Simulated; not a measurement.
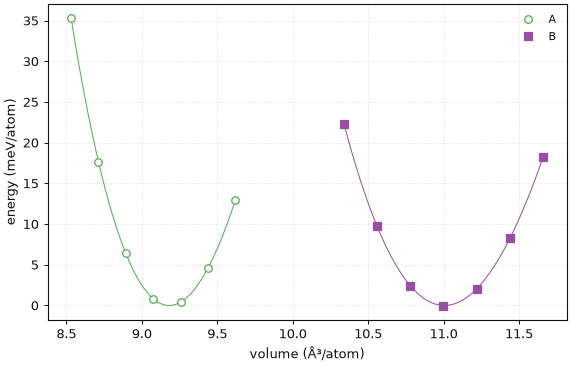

The figure compares two calculations of the energy against volume, each curve from its own zero. The first is for NiO, space group Fm-3m (No. 225).

The cell holds 2 atoms.

Computed with an electronic-structure code: all-electron LAPW DFT, collinear spins; energies at scaled volumes of the given cell, shape and fractions fixed, counted from the fit's minimum, third-order Birch-Murnaghan fit. Level: r2SCAN, collinear spin.

- k mesh: 11×11×11
- occupations: Fermi–Dirac
- smearing width: 0.05 eV
- potentials: all electron LAPW, scalar relativistic
- program settings: basis error eV/atom 0.001

In the second, Ni is replaced by Mn on all its sites, which gives MnO in the same structure. The second calculation uses k mesh 10×10×10.

Which of A and B is the second calculation, and what did the change do?

B. The equilibrium volume rises from 9.18 to 11.01 Å³/atom (+20 %) and the bulk modulus falls from 215 to 163 GPa (−24 %).

V0 and the bulk modulus come from third-order Birch–Murnaghan fits.

Of two timed runs behind this (r2SCAN equation of state; inputs of 2 atoms), the shorter needed 1.8 min of wall time and the longer 3.9 min, on 2 threads of Arm Neoverse V1 or Intel Xeon at 2.6 GHz (Ice Lake). The hosts were shared with other jobs. The program was a development build.
